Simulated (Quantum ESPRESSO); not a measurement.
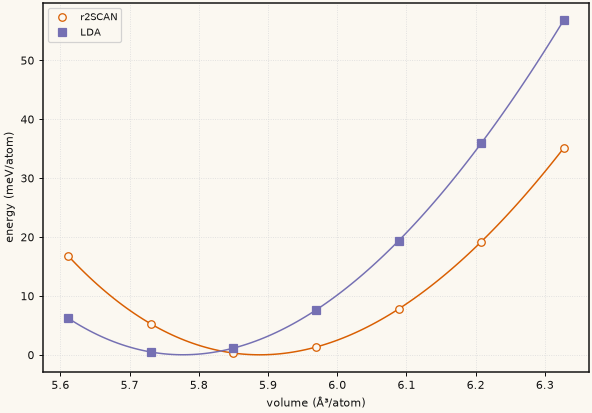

The picture above shows the energy against volume, with one curve for each functional, for BN (space group P6_3mc).

Calculation (Quantum ESPRESSO 7.5): plane-wave DFT, no spin polarisation; energies at scaled volumes of the given cell, shape and fractions fixed, counted from the fit's minimum, third-order Birch-Murnaghan fit. All runs: no spin polarisation.

occupations Fermi–Dirac; smearing width 0.05 eV.

Settings that differ: r2SCAN: density cutoff 4790 eV, wave cutoff 1200 eV, k mesh 9×9×4, potentials SG15-PBE-1.2; LDA: density cutoff 4900 eV, wave cutoff 612 eV, k mesh 12×12×6, potentials GBRV-1.5-LDA.

Order the curves by fitted equilibrium volume, smallest first.

LDA 5.777, r2SCAN 5.888 Å³/atom.

Order the curves by fitted bulk modulus, smallest first.

r2SCAN 384.0, LDA 400.1 GPa.

Keep in mind: potentials made for another functional (r2SCAN); the atomic fractions, and in a volume scan the shape, are frozen while scaling, which makes layered, chain and framework solids too stiff.

Time and hardware: 16 timed runs behind this (inputs of 4 atoms) took 4.6 s to 8.9 min of wall time each (median 53 s), on 2 MPI ranks of Intel Xeon 6975P-C (Granite Rapids). Of these: LDA single point (7 runs), 4.6 to 5.3 s each; r2SCAN equation of state, 8.9 min. Each time covers all that its run computed. The hosts were shared, so the times are rough.
